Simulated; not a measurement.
```
CELL_PARAMETERS angstrom
-5.51244 -3.18261 4.84570
5.51244 -3.18261 4.84570
0.00000 6.36521 4.84570
ATOMIC_POSITIONS crystal
Y 0.63960 0.63960 0.63960
In 0.14209 0.14286 0.64193
In 0.14286 0.64193 0.14209
In 0.64193 0.14209 0.14286
In 0.85862 0.85862 0.85862
In 0.35647 0.35479 0.85866
In 0.35479 0.85866 0.35647
In 0.85866 0.35647 0.35479
In 0.35691 0.35691 0.35691
In 0.85913 0.85871 0.35568
In 0.85871 0.35568 0.85913
In 0.35568 0.85913 0.85871
In 0.14237 0.14237 0.14237
In 0.64351 0.64348 0.14184
In 0.64348 0.14184 0.64351
In 0.14184 0.64351 0.64348
O 0.60198 0.25105 0.39885
O 0.10117 0.74882 0.39736
O 0.10278 0.24877 0.89785
O 0.60149 0.75342 0.90020
O 0.25105 0.39885 0.60198
O 0.75342 0.90020 0.60149
O 0.74882 0.39736 0.10117
O 0.24877 0.89785 0.10278
O 0.39885 0.60198 0.25105
O 0.89785 0.10278 0.24877
O 0.90020 0.60149 0.75342
O 0.39736 0.10117 0.74882
O 0.39048 0.75436 0.60113
O 0.89836 0.25311 0.60174
O 0.89938 0.75143 0.10117
O 0.39741 0.24816 0.10289
O 0.60113 0.39048 0.75436
O 0.10117 0.89938 0.75143
O 0.10289 0.39741 0.24816
O 0.60174 0.89836 0.25311
O 0.75436 0.60113 0.39048
O 0.24816 0.10289 0.39741
O 0.25311 0.60174 0.89836
O 0.75143 0.10117 0.89938
```

These are results of DFT PBEsol, scalar-relativistic, plane waves, PAW, not measurements.

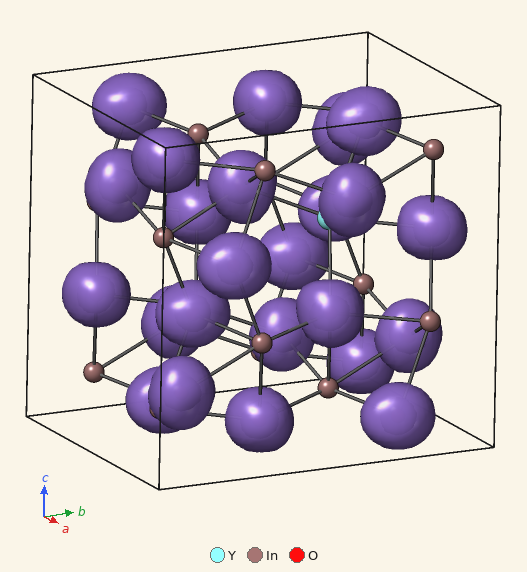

YIn₁₅O₂₄ (cell with a defect). Isosurface of the ELF at 0.75 (purple), seen slightly off an axis. Only the valence region is drawn (cores and ρ < 0.01 e/Å³ removed). Sticks mark near contacts.

In a PAW calculation such maps are meaningful between the atoms, not at the nuclei.

What do the ELF domains correspond to?

At this value the surface marks out 24 regions wrapped around O (the valence shell of each), counted in one cell of 40 atoms. Any copies at cell faces, edges or corners count once.

Values along some short contacts:
In–O (2.12 Å): the ELF peaks at about 0.80 in the valence shell of O, 0.6 Å from its nucleus, and is about 0.15 at the midpoint: no localised pair shows between them. Y–O (2.18 Å): the ELF peaks at about 0.85 in the valence shell of O, 0.6 Å from its nucleus, and drops to about 0.15 between the two atoms: an ionic contact with no shared pair.

Time and hardware: the PBEsol relaxation behind this (40 atoms in its input) took 25 s of wall time on 8 threads of Arm Neoverse V2, with a peak memory of 1.4 GiB. Command: `dft run input.yaml --threads 8 --pin off --max-ram 16384MiB --backend cpu --events-out ev --progress --plain --runs-dir out`. The host was shared with other jobs. The program was a development build.
